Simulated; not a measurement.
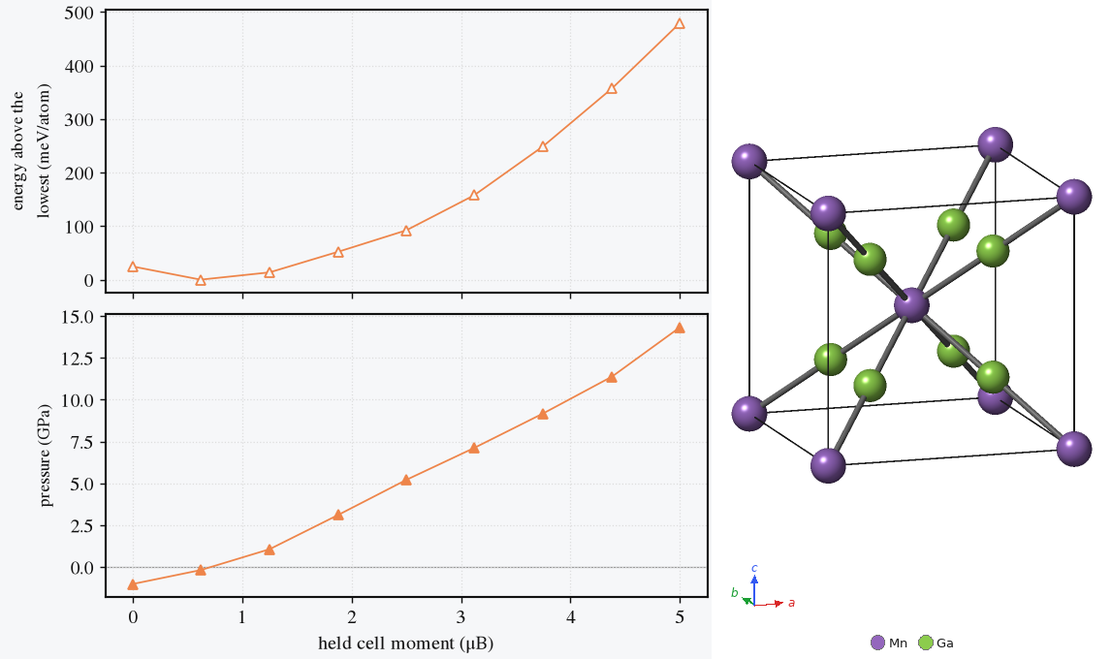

Energy above the lowest and pressure against held cell moment for MnGa₄, space group Im-3m (No. 229). The conventional cell is drawn beside the plot.

The energy above the lowest is 25 meV/atom at held cell moment 0.00 μB and 479 meV/atom at 5.00 μB; the lowest computed point is at held cell moment 0.62 μB (0 meV/atom), in a single well. The pressure rises from −1.0 GPa at held cell moment 0.00 μB to 14.3 GPa at 5.00 μB, and changes sign near 0.71 μB.

Computed with an electronic-structure code: fixed-spin-moment curve at fixed atoms: the total collinear moment of the cell is held, energies count from the lowest point of the curve, pressure is positive in compression; plane-wave DFT of a periodic cell. Level: r2SCAN, collinear spin.

- cell charge: 0 e
- exact exchange fraction: 0
- potentials: PAW default
- wave cutoff: 500 eV
- k mesh: 10x10x10
- k shift: none
- occupation rule: Gaussian
- occupation width: 0.1 eV

Structure:
```yaml
crystal:
  lattice:
    - [-2.77186, 2.77186, 2.77186]
    - [2.77186, -2.77186, 2.77186]
    - [2.77186, 2.77186, -2.77186]
  atoms:
    - { symbol: Mn, position: [0.00000, 0.00000, 0.00000] }
    - { symbol: Ga, position: [0.00000, 0.00000, 0.50000] }
    - { symbol: Ga, position: [0.00000, 0.50000, 0.00000] }
    - { symbol: Ga, position: [0.50000, 0.00000, 0.00000] }
    - { symbol: Ga, position: [0.50000, 0.50000, 0.50000] }
```

Limits of the calculation: one run started without moments; not tested for a lower state.

Time and hardware: 9 timed runs behind this (r2SCAN single point; inputs of 5 atoms) took 48 s to 2.3 min of wall time each (median 2.1 min), on one thread of Intel Xeon at 2.5 GHz (Skylake/Cascade Lake). Launch command: `dft run input.yaml --threads 1 --pin off --max-ram 2560MiB --backend cpu --events-out ev --progress --plain --runs-dir out`. The hosts were shared with other jobs. The program was a development build.
